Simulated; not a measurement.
This input was run:

```
crystal:
  lattice:
    - [3.3456675442, 0.0, 0.0]
    - [0.0, 5.7118506765, 0.0]
    - [0.0, 0.0, 3.9213719742]
  atoms:
    - { symbol: Sn, position: [0.0, 0.234737235, 0.5269391839] }
    - { symbol: Sn, position: [0.5, 0.765262765, 0.0269391839] }
    - { symbol: O, position: [0.0, 0.883358093, 0.7230618161] }
    - { symbol: O, position: [0.5, 0.116641907, 0.2230618161] }
basis:
  ecutwfc: 420
kpoints:
  mp_grid: { grid: [8, 6, 6] }
  band_path:
    path:
      - [[0.0, 0.0, 0.0], [0.5, 0.0, 0.0], [0.5, 0.5, 0.0], [0.0, 0.5, 0.0], [0.0, 0.0, 0.0], [0.0, 0.0, 0.5], [0.5, 0.0, 0.5], [0.5, 0.5, 0.5], [0.0, 0.5, 0.5], [0.0, 0.0, 0.5]]
      - [[0.5, 0.0, 0.0], [0.5, 0.0, 0.5]]
      - [[0.0, 0.5, 0.0], [0.0, 0.5, 0.5]]
      - [[0.5, 0.5, 0.0], [0.5, 0.5, 0.5]]
    npoints: 14
hamiltonian:
  xc: pbe
  dispersion: d3bj
scf:
  occupations: { method: gaussian, width: 0.02 }
  n_extra_bands: 10
output:
  forces: true
  stress: true
  eigenvalues: true
  populations: true
  dos: { projected: true, de: 0.02, nscf_kmesh: { grid: [12, 9, 9] } }
  bader: true
  write_density: true
  write_potential: true
  elf: true
  volumetric_format: npy
```

Run as:
```bash
dft run input.yaml --threads 1 --pin off --max-ram 2560MiB --backend cpu --events-out ev --progress --plain --runs-dir out
```

What does the calculation give for the electronic structure? The path is Γ–X–S–Y–Γ–Z–U–R–T–Z|X–U|Y–T|S–R.

The material is gapped. The gap along this path is 1.30 eV and indirect, from the valence-band top at Γ to the conduction-band bottom between S and Y; the smallest direct gap is 1.90 eV, between S and Y. The top valence level at Γ is a single band, not degenerate (spin aside). The top valence band spans 1.5 eV and the lowest conduction band 2.4 eV. The direct gaps are 4.01 eV at Z, 4.85 eV at Y and 3.02 eV at S.

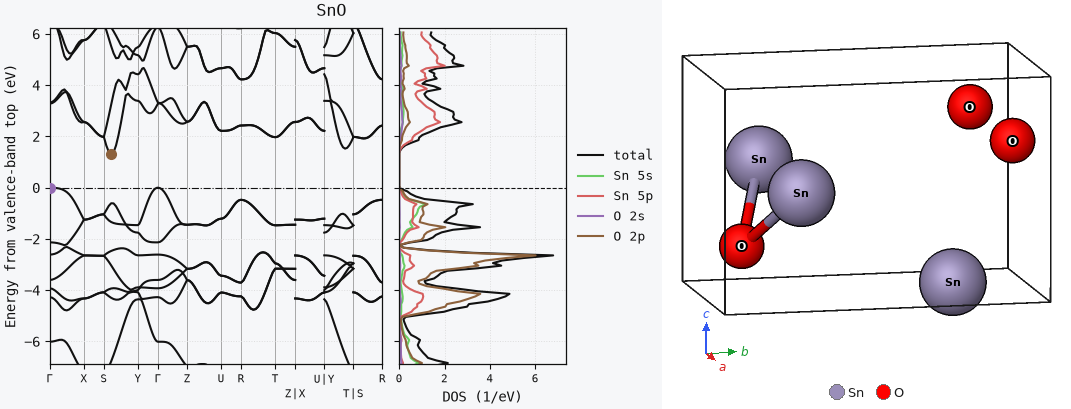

Band structure and density of states, beside the structure. Energies are counted from the top of the valence band. The partial curves are projected on Löwdin-orthogonalised atomic shells.

Time and hardware: a run of the PBE+D3(BJ) single point behind this (4 atoms in its input) took 3.5 min (wall time) on one thread of Intel Xeon at 2.5 GHz (Skylake/Cascade Lake), with a peak memory of 0.52 GiB. The host was shared, and the program was a development build.
